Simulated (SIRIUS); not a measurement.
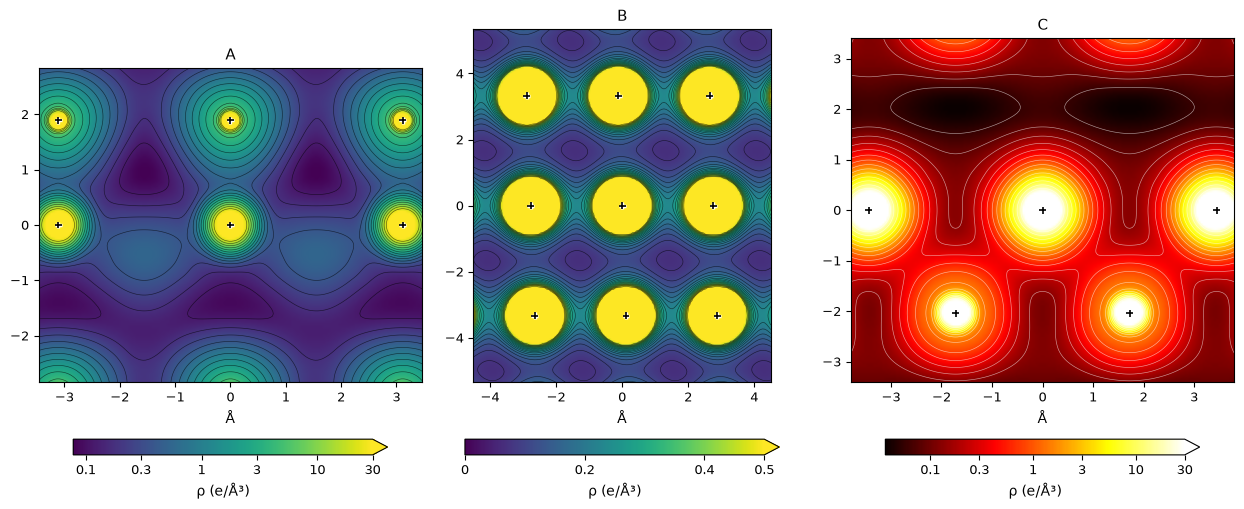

The total electron density of 3 systems, each on a plane through atoms (crosses mark nuclei in the plane).

All numbers below come from Kohn-Sham DFT of a periodic cell, PBE, all-electron FP-LAPW in SIRIUS.

System 1: AlN, the (010) plane of the conventional cell. Space group P6₃mc.

```cif
data_structure
_symmetry_space_group_name_H-M 'P 1'
_symmetry_Int_Tables_number 1
_cell_length_a 3.1130
_cell_length_b 3.1130
_cell_length_c 4.9810
_cell_angle_alpha 90.000
_cell_angle_beta 90.000
_cell_angle_gamma 120.000
_cell_volume 41.80
loop_
_atom_site_label
_atom_site_type_symbol
_atom_site_fract_x
_atom_site_fract_y
_atom_site_fract_z
_atom_site_occupancy
Al1 Al 0.66667 0.33333 0.50000 1
Al2 Al 0.33333 0.66667 0.00000 1
N1 N 0.66667 0.33333 0.88000 1
N2 N 0.33333 0.66667 0.38000 1
```

System 2: PtS, the (110) plane of the conventional cell. Space group P-6m2; a generated structure, not necessarily the stable one; built by placing these elements on a known structure type.

```yaml
crystal:
  lattice:
    - [3.52876, 0.00000, 0.00000]
    - [-1.76438, 3.05600, 0.00000]
    - [0.00000, 0.00000, 3.44390]
  atoms:
    - { symbol: Pt, position: [0.00000, 0.00000, 0.00000] }
    - { symbol: S, position: [0.66667, 0.33333, 0.50000] }
```

System 3: Ga, the (010) plane of the conventional cell. Space group C2/c.

Match each panel to its system.

Answer. Panel A is system 1, AlN: the plane holds Al and N. Al–N (1.89 Å): the density is about 0.68 e/Å³ at the midpoint. Panel B is system 3, Ga: the plane holds Ga. Ga–Ga (2.77 Å): the density is about 0.23 e/Å³ at the midpoint. Panel C is system 2, PtS: the plane holds Pt and S. Pt–S (2.67 Å): the density is about 0.37 e/Å³ at the midpoint.

Time and hardware: 3 timed runs behind this (PBE single point; inputs of 2 to 4 atoms) took 1.7 to 3.8 min of wall time each, on 1 to 2 threads of Arm Neoverse V1 or Arm Neoverse V2. The hosts were shared with other jobs, which can slow a run.
